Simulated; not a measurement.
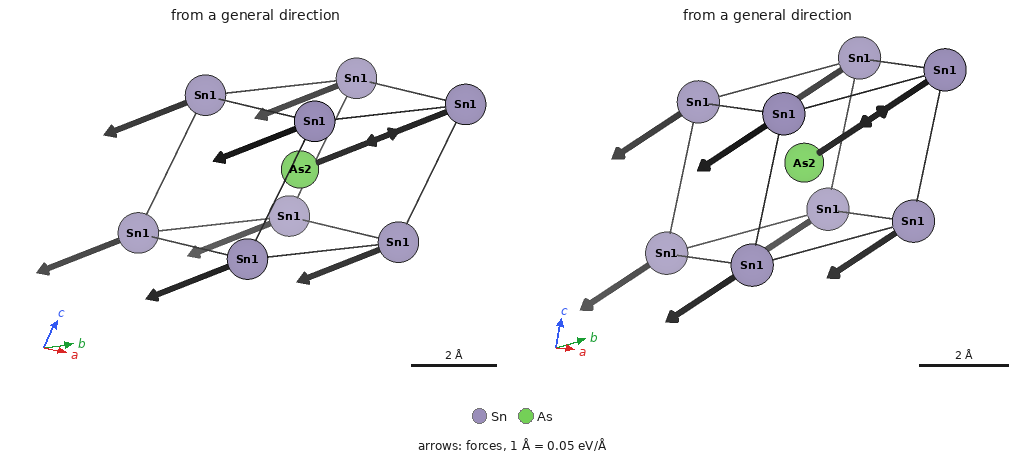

The crystal in a spheres-only representation, seen from two general directions. Thin lines show the cell (the run's own, in a reduced setting), with boundary atoms drawn in all their periodic places. The arrows are the computed forces on the atoms.

System: SnAs. The numbers come from DFT PBEsol, scalar-relativistic, plane waves, PAW, using plane-wave cutoff 420 eV, k-points about 0.18 Å⁻¹ apart, Gaussian smearing of 0.1 eV, no spin polarisation.

Q: Judging by the arrows, is the geometry relaxed?

A: No. The atoms still feel forces of up to about 0.11 eV/Å, above a usual threshold of 0.01 to 0.03 eV/Å.

Q: Find the atom with the largest force.

A: Sn1 and As2, about 0.11 eV/Å.

Provenance: a structure as deposited in the Crystallography Open Database. The cell was then strained or its atoms displaced on purpose. An electronic-structure calculation with the program was run on it.

Time and hardware: the PBEsol single point behind this (2 atoms in its input) took 5.4 s on one thread (processor not recorded). Launch command: `dft run input.yaml --threads 1 --pin off --max-ram 1331MiB --backend cpu --events-out ev --progress --plain --runs-dir out`. The program was a development build.
